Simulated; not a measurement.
A series of calculations on WO$_{2}$

**1. Relaxation**

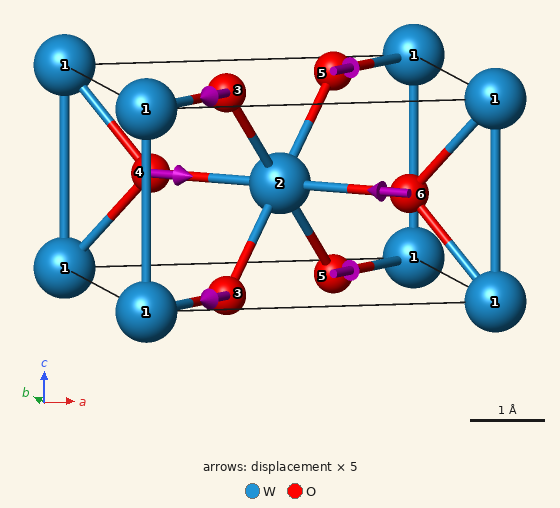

A relaxation of a crystal of WO₂ (set up in P4_2/mnm) (coarse preliminary run). The starting structure is drawn; purple arrows show the displacements (the part carried along by the change of the cell is left out), magnified 5 times.

Style: ball-and-stick. Shown: the cell of the calculation, slightly off an axis.

The calculation used DFT PBEsol, scalar-relativistic, plane waves, PAW. (plane-wave cutoff 420 eV; k-point mesh 4 × 4 × 8; occupations gaussian; smearing width 0.1 eV; no spin polarisation; cell and atoms relaxed; force threshold 0.05 eV/Å; at most 80 steps)

### Atoms of which element are displaced furthest, and by how much?

Oxygen: up to 0.14 Å, against 0.00 Å for tungsten.

### What did the optimiser do to the structure, and how much energy did it gain?

Over 3 accepted moves (4 points after the start) the energy falls by 157 meV per atom. Largest force component: 2.4 eV/Å at the start, 0.027 eV/Å at the end. Pressure: 12.03 GPa at the start and 0.32 GPa at the end. The SCF was repeated once at an unchanged geometry on a basis and grid sized afresh for the cell, which shifted the energy by 0.6 meV per atom at most. The largest moves relative to the cell, 0.14 Å, are those of O3, O4, O5 and O6. O3 goes along [−1 −1 0]. W stays in place. Cell: a = b 4.860 → 4.949 Å (+1.8 %), c 2.770 → 2.678 Å (−3.3 %). Volume +0.3 %. Among the contacts that change: W1–O3 2.062 → 1.964 Å, W1–W1 2.770 → 2.678 Å, W1–O4 1.951 → 2.038 Å. Bond angles that change, for instance: W2–O3–W2 90.4° → 82.2°, W1–O3–W2 134.8° → 138.9°. The space group stays P4_2/mnm (No. 136). Cost: 13 s on 2 threads of Intel(R) Xeon(R) Platinum 8488C (Sapphire Rapids) (shared host), peak memory 0.44 GiB.

**2. Relaxation**

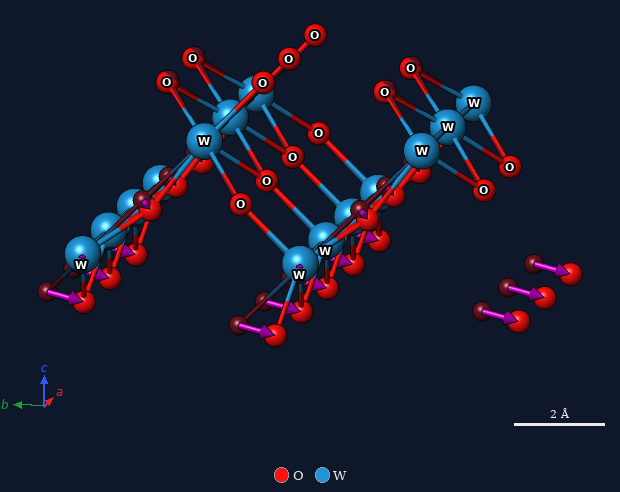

A relaxation of a slab of composition WO2 (cut from the P4_2/mnm phase). The starting structure is drawn faded, the final one solid; purple arrows show the displacements, at their true length.

A ball-and-stick model of the atoms within 5.8 Å of the atom that moves most (axes of the 3 × 2 repeat of the cell, outlined in the plane, without the vacuum (origin shifted)), seen from a free direction.

Case: (1 0 0) slab, atoms relaxed. The slab is the (1 0 0) face of WO2.

Computed with DFT PBEsol, scalar-relativistic, plane waves, PAW. Settings: plane-wave cutoff 420 eV; k-point mesh 13 × 7 × 1; occupations gaussian; smearing width 0.1 eV; no spin polarisation; dipole correction; atoms relaxed in a fixed cell; force threshold 0.02 eV/Å; at most 60 steps.

### Atoms of which element are displaced furthest, and by how much?

Oxygen: up to 0.86 Å, against 0.09 Å for tungsten.

### What did the optimiser do to the structure, and how much energy did it gain?

Over 7 geometry steps the energy falls by 1.866 eV per cell of the calculation. The largest force component goes from 4.5 to 0.019 eV/Å. The largest moves, 0.86 Å, are those of O atoms. Largest moves by element: O 0.86 Å, W 0.09 Å. The lattice vectors keep their values. Among the contacts that change: O–W 2.038 → 1.933 Å, O–W 1.964 → 1.864 Å, O–W 1.964 → 2.030 Å, O–W 2.038 → 1.991 Å. Among the angles between lasting bonds that change: W–O–W 81.9° → 87.3°, W–O–W 139.1° → 134.1°, W–O–W 81.9° → 84.2°.

**3. A change**

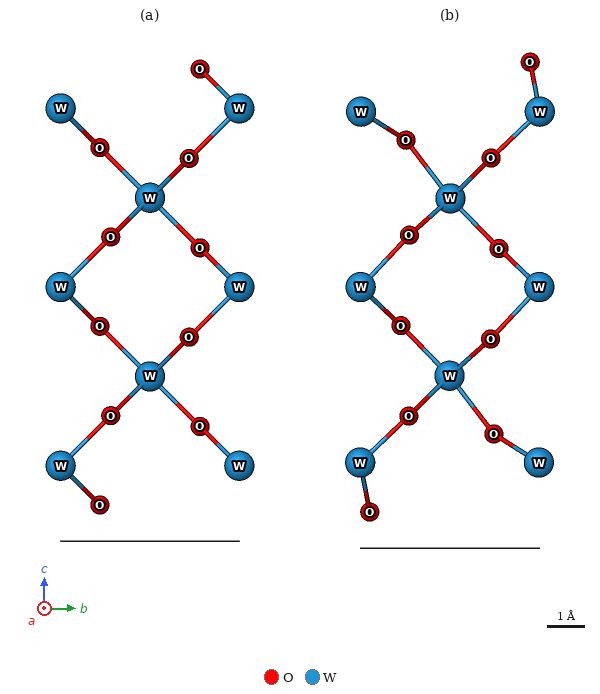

Left: a (1 0 0) slab of WO$_{2}$ as cut from the relaxed bulk. Right: the same structure after one change, at the same scale. Style: ball-and-stick. Shown: the 3 × 1 repeat of the cell, outlined in the plane, without the vacuum, along the a axis.

Theory: DFT PBEsol, scalar-relativistic, plane waves, PAW. (plane-wave cutoff 420 eV; occupations gaussian; smearing width 0.1 eV; no spin polarisation) The k-mesh is chosen for each cell (13×7×7, 13×7×1).

The atoms of the slab are relaxed at the bulk's in-plane cell.

### And its effect?

The surface energy (mean of the two faces) falls from 2.91 to 1.78 J/m². The top spacing, between the O and W planes, goes from 1.09 to 1.37 Å (+26.1 %), the bottom one (O to W) from 1.09 to 1.37 Å (+26.1 %). The lattice vectors keep their values. The largest moves relative to the layer's centre, 0.86 Å, are those of O atoms. Largest moves by element: O 0.86 Å, W 0.09 Å. Near-neighbour distances before and after: O–W 2.038 → 1.933 to 2.076 Å, O–W 1.964 → 1.864 to 2.030 Å.
